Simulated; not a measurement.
# Calculations on HfO₂

Part 1: Vibrations

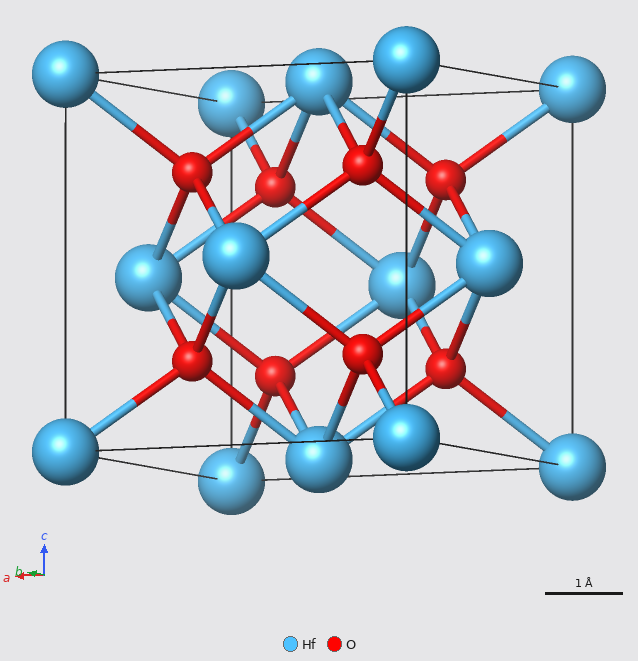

Lattice vibrations of solid HfO$_{2}$ relaxed at 15 GPa, at the zone centre. Style: ball-and-stick. Shown: the conventional cell (4 times the calculation's cell), from a free direction. Lengths and directions refer to the drawn axes.

These are results of DFT PBEsol, scalar-relativistic, plane waves, PAW, not measurements.

The input:
```yaml
crystal:
  lattice:
    - [0.0, 2.4794701624, 2.4794701624]
    - [2.4794701624, 0.0, 2.4794701624]
    - [2.4794701624, 2.4794701624, 0.0]
  atoms:
    - { symbol: Hf, position: [0.0, 0.0, 0.0] }
    - { symbol: O, position: [0.25, 0.25, 0.25] }
    - { symbol: O, position: [0.75, 0.75, 0.75] }
basis:
  ecutwfc: 420
kpoints:
  mp_grid: { grid: [8, 8, 8] }
hamiltonian:
  xc: pbesol
scf:
  occupations: { method: fixed }
output:
  eigenvalues: true
phonons:
  method: dfpt
  dielectric: true
  rigid_motions: translations
  eigenvectors: true
```

Run as
```bash
dft run input.yaml --threads 1 --pin off --max-ram 3072MiB --backend cpu --events-out ev --progress --plain --runs-dir out
```

Frequencies are those without the non-analytic (LO–TO) term.

> List the optical modes.

The calculation's cell holds 3 atoms, so there are 6 optical modes, in 2 levels. The optical modes span T₁u + T₂g. No level is unstable.

```tsv
level	symmetry	frequency (cm⁻¹)	activity
1	T₁u	287	infrared-active
2	T₂g	626	Raman-active
```

The displacement patterns (one member of each degenerate set):

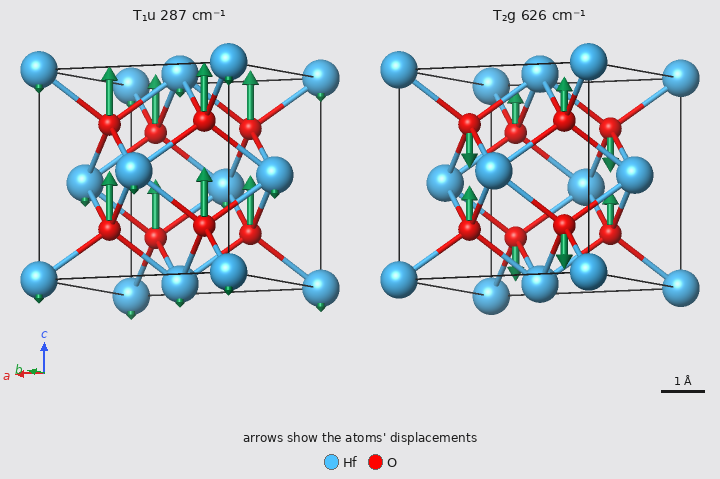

Part 2: Vibrations

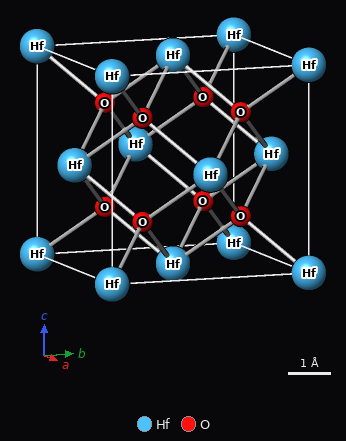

Lattice vibrations of a crystal of HfO₂ at 1.02 times its rest volume, at the zone centre. A ball-and-stick model of the conventional cell (4 times the calculation's cell), seen slightly off an axis. Lengths and directions refer to the drawn axes.

Computed with an electronic-structure code, DFT PBEsol, scalar-relativistic, plane waves, PAW.

Input
```yaml
crystal:
  lattice:
    - [0.0, 2.5385813269, 2.5385813269]
    - [2.5385813269, 0.0, 2.5385813269]
    - [2.5385813269, 2.5385813269, 0.0]
  atoms:
    - { symbol: Hf, position: [0.0, 0.0, 0.0] }
    - { symbol: O, position: [0.25, 0.25, 0.25] }
    - { symbol: O, position: [0.75, 0.75, 0.75] }
basis:
  ecutwfc: 420
kpoints:
  mp_grid: { grid: [8, 8, 8] }
hamiltonian:
  xc: pbesol
scf:
  occupations: { method: fixed }
output:
  eigenvalues: true
phonons:
  method: dfpt
  dielectric: true
  rigid_motions: translations
  eigenvectors: true
```

Command:
```bash
dft run input.yaml --threads 1 --pin off --max-ram 3072MiB --backend cpu --events-out ev --progress --plain --runs-dir out
```

Frequencies are those without the non-analytic (LO–TO) term.

### Which optical modes does it have, at what frequencies, and is it stable there?

The calculation's cell holds 3 atoms, so there are 6 optical modes, in 2 levels. The optical modes span T₁u + T₂g. No level is unstable.

```tsv
level	symmetry	frequency (cm⁻¹)	activity
1	T₁u	215	infrared-active
2	T₂g	563	Raman-active
```

The displacement patterns (one member of each degenerate set):

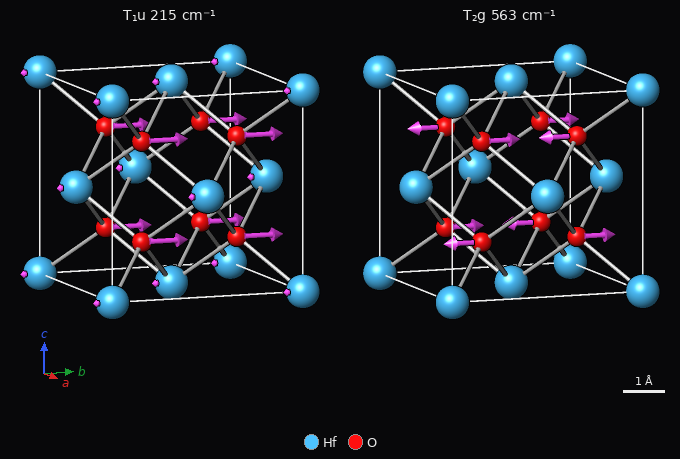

Part 3: One mode

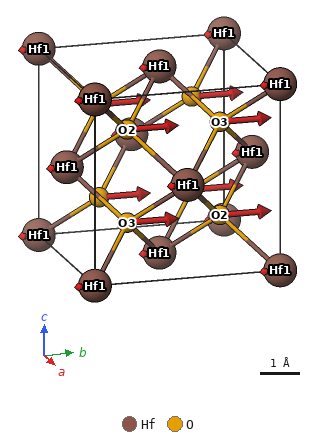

One vibrational mode of crystalline HfO₂ relaxed at 3 GPa at the zone centre. Displacements are drawn as red arrows; their common scale and sign are arbitrary. Style: ball-and-stick. Shown: the conventional cell (4 times the calculation's cell), slightly off an axis. Lengths and directions refer to the drawn axes.

Method: DFT PBEsol, scalar-relativistic, plane waves, PAW.

The input:
```yaml
crystal:
  lattice:
    - [0.0, 2.5125949983, 2.5125949983]
    - [2.5125949983, 0.0, 2.5125949983]
    - [2.5125949983, 2.5125949983, 0.0]
  atoms:
    - { symbol: Hf, position: [0.0, 0.0, 0.0] }
    - { symbol: O, position: [0.25, 0.25, 0.25] }
    - { symbol: O, position: [0.75, 0.75, 0.75] }
basis:
  ecutwfc: 420
kpoints:
  mp_grid: { grid: [8, 8, 8] }
hamiltonian:
  xc: pbesol
scf:
  occupations: { method: fixed }
output:
  eigenvalues: true
phonons:
  method: dfpt
  dielectric: true
  rigid_motions: translations
  eigenvectors: true
```

Run as
```bash
dft run input.yaml --threads 1 --pin off --max-ram 3072MiB --backend cpu --events-out ev --progress --plain --runs-dir out
```

Frequencies are those without the non-analytic (LO–TO) term.

Describe the mode and give its frequency.

Answer. This is the T₁u mode (triply degenerate; one member of the set is drawn) at 247 cm⁻¹, the lowest optical level, infrared-active by symmetry. The O sublattice moves against the Hf sublattice, along b; the kinetic energy is shared as O 85 %, Hf 15 %. Its infrared intensity is 79 (D/Å)²/amu for the set. The value is the transverse one; the longitudinal partner lies at 625 cm⁻¹.

Part 4: One mode

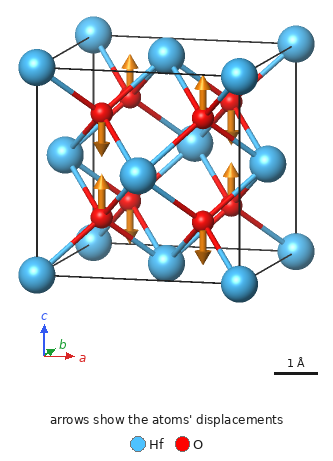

One vibrational mode of a crystal of HfO$_{2}$ relaxed at 8 GPa at the zone centre. The orange arrows are the displacements of the atoms (eigenvector over the root of the mass), of arbitrary overall length and sign. Style: ball-and-stick. Shown: the conventional cell (4 times the calculation's cell), slightly off an axis. Lengths and directions refer to the drawn axes.

All numbers below come from DFT PBEsol, scalar-relativistic, plane waves, PAW.

Input file:
```yaml
crystal:
  lattice:
    - [0.0, 2.4980876381, 2.4980876381]
    - [2.4980876381, 0.0, 2.4980876381]
    - [2.4980876381, 2.4980876381, 0.0]
  atoms:
    - { symbol: Hf, position: [0.0, 0.0, 0.0] }
    - { symbol: O, position: [0.25, 0.25, 0.25] }
    - { symbol: O, position: [0.75, 0.75, 0.75] }
basis:
  ecutwfc: 420
kpoints:
  mp_grid: { grid: [8, 8, 8] }
hamiltonian:
  xc: pbesol
scf:
  occupations: { method: fixed }
output:
  eigenvalues: true
phonons:
  method: dfpt
  dielectric: true
  rigid_motions: translations
  eigenvectors: true
```

Run as
```bash
dft run input.yaml --threads 1 --pin off --max-ram 3072MiB --backend cpu --events-out ev --progress --plain --runs-dir out
```

Frequencies are those without the non-analytic (LO–TO) term.

**What mode is this, and where does it lie in the spectrum?**

This is the T₂g mode (triply degenerate; one member of the set is drawn) at 75.0 meV, the highest optical level, Raman-active by symmetry. The Hf atoms stay at rest; atoms of one kind move against one another, with no net shift of their sublattice.

Part 5: Softest mode

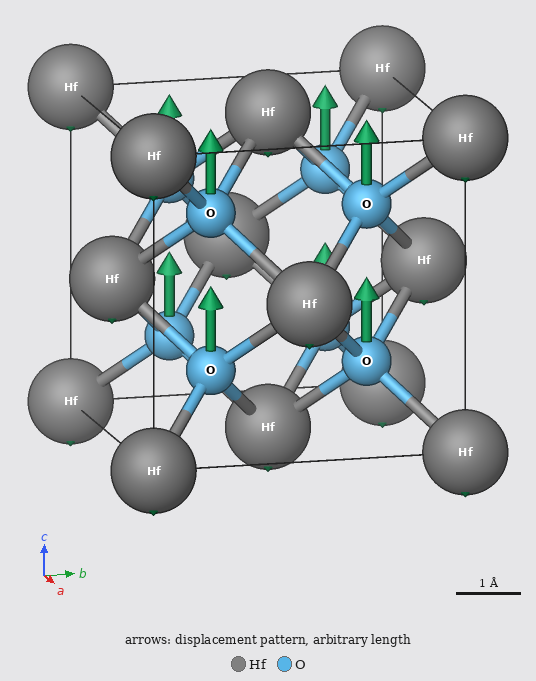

The lowest optical mode of crystalline HfO2, space group Fm-3m (No. 225), at the zone centre. The green arrows are the displacements of the atoms (eigenvector over the root of the mass), of arbitrary overall length and sign. Style: ball-and-stick. Shown: the conventional cell (4 times the calculation's cell), slightly off an axis. Lengths and directions refer to the drawn axes.

All numbers below come from DFT PBEsol, scalar-relativistic, plane waves, PAW. Settings: plane-wave cutoff 420 eV; k-point mesh 8 × 8 × 8; occupations fixed; no spin polarisation.

Frequencies are those without the non-analytic (LO–TO) term.

> Is this crystal at a minimum with respect to the drawn distortion?

Yes: this softest mode has a real frequency, and so have all others here. That speaks for this wave vector alone: the rest of the zone isn't judged here. This is the T₁u mode (triply degenerate; one member of the set is drawn) at 7.08 THz, the lowest optical level, infrared-active by symmetry. The O sublattice moves against the Hf sublattice, along c; the kinetic energy is shared as O 85 %, Hf 15 %. Its infrared intensity is 79 (D/Å)²/amu for the set. The value is the transverse one; the longitudinal partner lies at 617 cm⁻¹.

Part 6: Softest mode

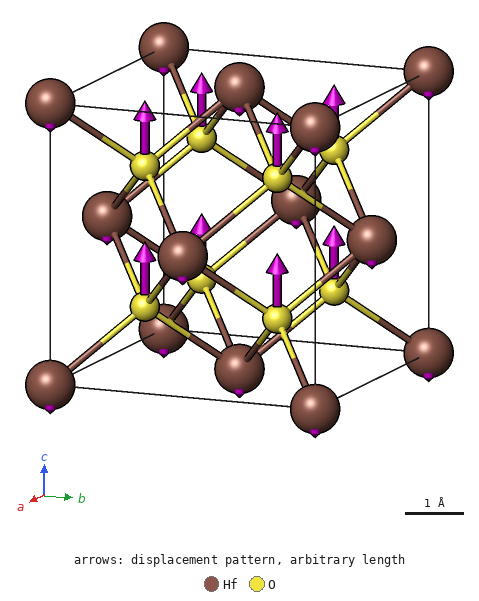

The lowest optical mode of crystalline HfO2 at 0.98 times its rest volume, space group Fm-3m (No. 225), at the zone centre. Displacements are drawn as purple arrows; their common scale and sign are arbitrary. Style: ball-and-stick. Shown: the conventional cell (4 times the calculation's cell), slightly off an axis. Lengths and directions refer to the drawn axes.

Computed with DFT PBEsol, scalar-relativistic, plane waves, PAW.

The input:
```yaml
crystal:
  lattice:
    - [0.0, 2.5049537736, 2.5049537736]
    - [2.5049537736, 0.0, 2.5049537736]
    - [2.5049537736, 2.5049537736, 0.0]
  atoms:
    - { symbol: Hf, position: [0.0, 0.0, 0.0] }
    - { symbol: O, position: [0.25, 0.25, 0.25] }
    - { symbol: O, position: [0.75, 0.75, 0.75] }
basis:
  ecutwfc: 420
kpoints:
  mp_grid: { grid: [8, 8, 8] }
hamiltonian:
  xc: pbesol
scf:
  occupations: { method: fixed }
output:
  eigenvalues: true
phonons:
  method: dfpt
  dielectric: true
  rigid_motions: translations
  eigenvectors: true
```

Command:
```bash
dft run input.yaml --threads 1 --pin off --max-ram 3072MiB --backend cpu --events-out ev --progress --plain --runs-dir out
```

Frequencies are those without the non-analytic (LO–TO) term.

### Is the structure stable against all modes at this point?

Yes: this softest mode has a real frequency, and so have all others here. That speaks for this wave vector alone: the rest of the zone isn't judged here. This is the T₁u mode (triply degenerate; one member of the set is drawn) at 257 cm⁻¹, the lowest optical level, infrared-active by symmetry. The O sublattice moves against the Hf sublattice, along c; the kinetic energy is shared as O 85 %, Hf 15 %. Its infrared intensity is 79 (D/Å)²/amu for the set. The value is the transverse one; the longitudinal partner lies at 632 cm⁻¹.

Time and hardware: 6 timed runs behind this (PBEsol phonon) needed 38 to 41 s of wall time each (median 39 s), on one thread of Arm Neoverse V1. The hosts were shared, and the program was a development build.
